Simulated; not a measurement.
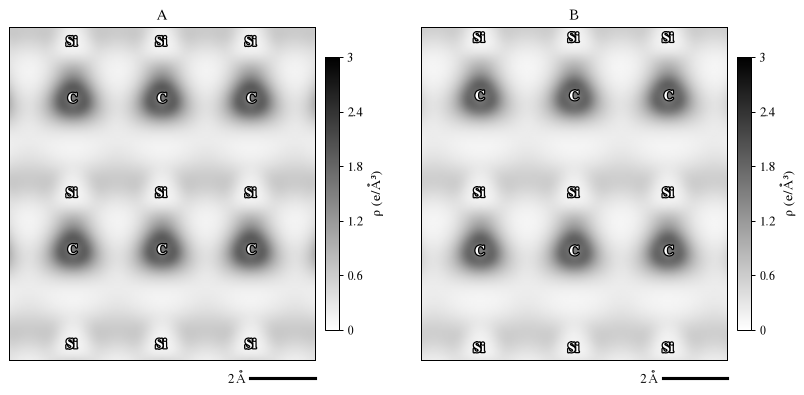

SiC. The valence pseudo-density of two cells that differ in size and shape, on the (010) plane of each (indices in the axes of the calculation cell), at one length scale and on one colour scale: B has 9.4 Å³ an atom and A 8.6.

Space group Cmc2₁; a point of a scan over the structure, not its minimum; a structure from a database of computed crystals, not necessarily the ambient phase; PAW files of the earlier set (soft_1).

Computed with DFT PBEsol, scalar-relativistic, plane waves, PAW.

In a PAW calculation such maps are meaningful between the atoms, not at the nuclei.

The larger cell:

```
Si C
1.0
     2.92416    0.00000    0.00000
    -1.46208    2.66568    0.00000
     0.00000    0.00000    9.60527
Si C
4 4
Direct
  0.66667 0.33333 0.93783
  0.33333 0.66667 0.43783
  0.00000 0.00000 0.68790
  0.00000 0.00000 0.18790
  0.66667 0.33333 0.74982
  0.33333 0.66667 0.24982
  0.00000 0.00000 0.50045
  0.00000 0.00000 0.00045
```

The smaller cell: a = 2.770 Å, b = 3.004 Å, c = 9.371 Å, α = 90.00°, β = 90.00°, γ = 117.46°.

> What changes from the larger cell to the smaller?

From the larger cell to the smaller, Si–C goes from 1.80 to 1.76 Å, and the density at its midpoint from 1 to 1.1 e/Å³; the pressure goes from 27 to 58 GPa; the Kohn–Sham gap goes from 1.8 eV to 1.3 eV.

Time and hardware: of two timed runs behind this (PBEsol single point; inputs of 8 atoms), the shorter took 34 s of wall time and the longer 36 s, on 2 threads of Arm Neoverse N1. Launch command: `dft run input.yaml --threads 2 --pin off --max-ram 4096MiB --backend cpu --events-out ev --progress --plain --runs-dir out`. The hosts were shared, and the program was a development build.
